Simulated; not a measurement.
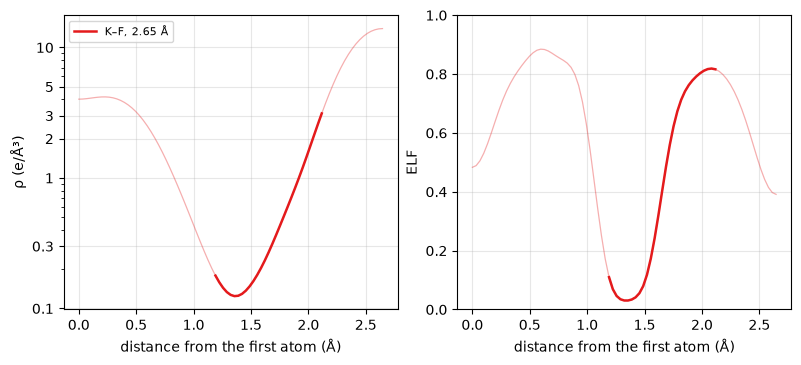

KF. Valence charge density (pseudo) and electron localisation function along straight lines between neighbouring atoms. Thin, pale parts lie inside the atomic spheres.

Space group I4/mmm; changed on purpose from its base cell (in-plane strain -0.005, out-of-plane length and atoms relaxed by PAW).

Theory: DFT, r2SCAN, PAW with the program's default frozen-core files, scalar-relativistic; relaxation of cell and atoms.

Core electrons are frozen (PAW), and the valence fields are smoothed inside the atomic spheres.

> What can be read from the curves?

K–F (2.65 Å): ρ is about 0.13 e/Å³ halfway; the ELF is about 0.05 at the midpoint (an ionic contact with no shared pair).

Run time: the r2SCAN relaxation behind this (2 atoms in its input) needed 5.3 s of wall time on one thread of Intel Xeon 6975P-C (Granite Rapids), with a peak memory of 0.5 GiB. The host was shared, so the time is rough. The program was a development build.
